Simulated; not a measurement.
The input:

```yaml
crystal:
  lattice:
    - [2.34185, -1.7113, 0.0]
    - [2.34185, 1.7113, 0.0]
    - [-0.8500274268, 0.0, 5.0578693947]
  atoms:
    - { symbol: Cu, position: [0.5, 0.0, 0.5] }
    - { symbol: Cu, position: [0.0, 0.5, 0.0] }
    - { symbol: O, position: [0.4184, 0.5816, 0.75] }
    - { symbol: O, position: [0.5816, 0.4184, 0.25] }
hamiltonian:
  xc: pbe
  pseudopotentials: { kind: paw, source: dft }
kpoints:
  mp_grid: { grid: [10, 10, 5] }
  band_path:
    path:
      - [[0.0, 0.0, 0.0], [-0.5, -0.5, 0.0], [-0.5247847702, -0.5247847702, 0.3275098836], [-0.5, -0.5, 0.5], [-0.6335075857, -0.3664924143, 0.5]]
      - [[-0.3664924143, 0.3664924143, 0.5], [0.0, 0.0, 0.5], [-0.4752152298, -0.4752152298, 0.6724901164]]
      - [[-0.5, -0.5, 0.0], [-0.612731633, -0.387268367, 0.0]]
      - [[-0.387268367, 0.387268367, 0.0], [0.0, 0.0, 0.0], [-0.5, 0.0, 0.0]]
      - [[-0.5, 0.0, 0.5], [0.0, 0.0, 0.0]]
    npoints: 14
scf:
  occupations: { method: fermi_dirac, width: 0.05 }
  n_extra_bands: 10
output:
  forces: true
  stress: true
  eigenvalues: true
  fatbands: false
```

System: CuO, space group C2/c, 4 atoms in the primitive cell.

Level of theory: PBE, built-in PAW earlier set, no spin polarisation, no spin-orbit coupling, 10×10×5 k mesh, 930 eV cutoff, Fermi-Dirac smearing of 0.05 eV.

Predict the main features of the band structure. The path is Γ–Y–F–L–I|I1–Z–F1|Y–X1|X–Γ–N|M–Γ.

A metal: 2 bands cross the Fermi level along this path. Bands cross the Fermi level on Γ–Y, F–L, I1–Z, Z–F1, X–Γ, Γ–N and M–Γ, and not on Y–F, L–I and Y–X1. At Γ the nearest levels lie 1.67 eV below and 0.20 eV above the Fermi level.

The run has no spin polarisation, though such a crystal can be magnetic. Semilocal functionals often make such compounds metallic where correlation or magnetic order opens a gap, which also shifts bond lengths. The cell is at 6 GPa in this functional. In reduced coordinates of the cell that was run, Y is (−0.5, −0.5, 0), F is (−0.525, −0.525, 0.328), L is (−0.5, −0.5, 0.5), I is (−0.634, −0.366, 0.5), I1 is (−0.366, 0.366, 0.5), Z is (0, 0, 0.5), F1 is (−0.475, −0.475, 0.672), X1 is (−0.613, −0.387, 0), X is (−0.387, 0.387, 0), N is (−0.5, 0, 0) and M is (−0.5, 0, 0.5).

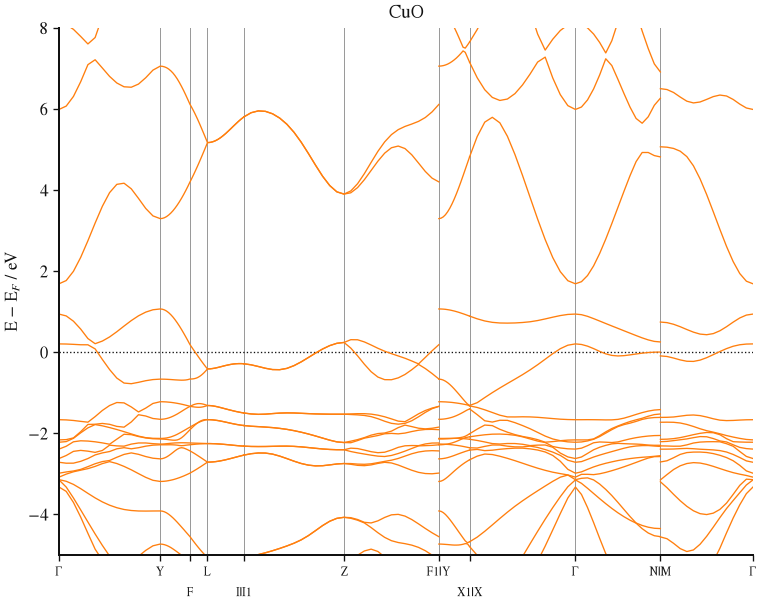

Band structure. Energies are counted from the Fermi level.

The PBE band structure behind this (4 atoms in its input) needed 68 s of wall time on 2 threads of Intel Xeon at 2.5 GHz (Skylake/Cascade Lake), with a peak memory of 0.76 GiB. Command: `dft run input.yaml --threads 2 --pin off --max-ram 5120MiB --backend cpu --events-out ev --progress --plain --runs-dir out`. The host was shared with other jobs. The program was a development build.
